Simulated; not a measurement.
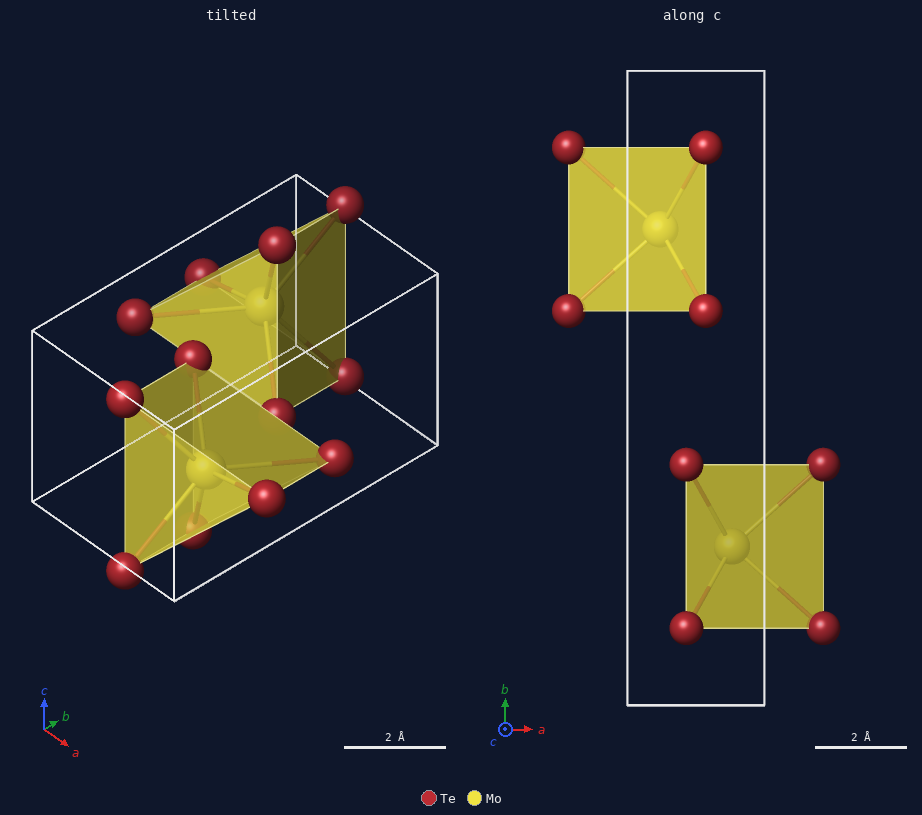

Polyhedral representation of a periodic structure, projected slightly off an axis and along the c axis. One conventional unit cell is outlined, and atoms on its boundary appear in each equivalent place. Some neighbours outside the box are added.

Te2Mo, space group P2_1/m (No. 11), a = 3.49 Å, b = 14.01 Å, c = 3.49 Å, α = 90.00°, β = 120.00°, γ = 90.00°.

Results below were computed with DFT PBEsol, scalar-relativistic, plane waves, PAW; the settings were a kinetic-energy cutoff of 420 eV, k-points about 0.22 Å⁻¹ apart, Gaussian smearing of 0.05 eV, no spin polarisation.

> Metal or not?

A semiconductor at this level, with a gap of 0.75 eV on the k-mesh (the true edges may lie between mesh points, so the gap can be somewhat smaller).

> Would the cell expand or shrink if it could?

The computed pressure is 0.3 GPa (compressed: it would expand).

It goes back to a structure as deposited in the Crystallography Open Database. The cell was then strained or its atoms displaced on purpose. It was run through an electronic-structure code as a DFT input.

The PBEsol single point behind this (6 atoms in its input) needed 86 s of wall time on 2 threads of Intel Xeon at 2.5 GHz (Skylake/Cascade Lake), with a peak memory of 1 GiB. Command: `dft run input.yaml --threads 2 --pin off --max-ram 5120MiB --backend cpu --events-out ev --progress --plain --runs-dir out`. The host was shared, and the program was a development build.
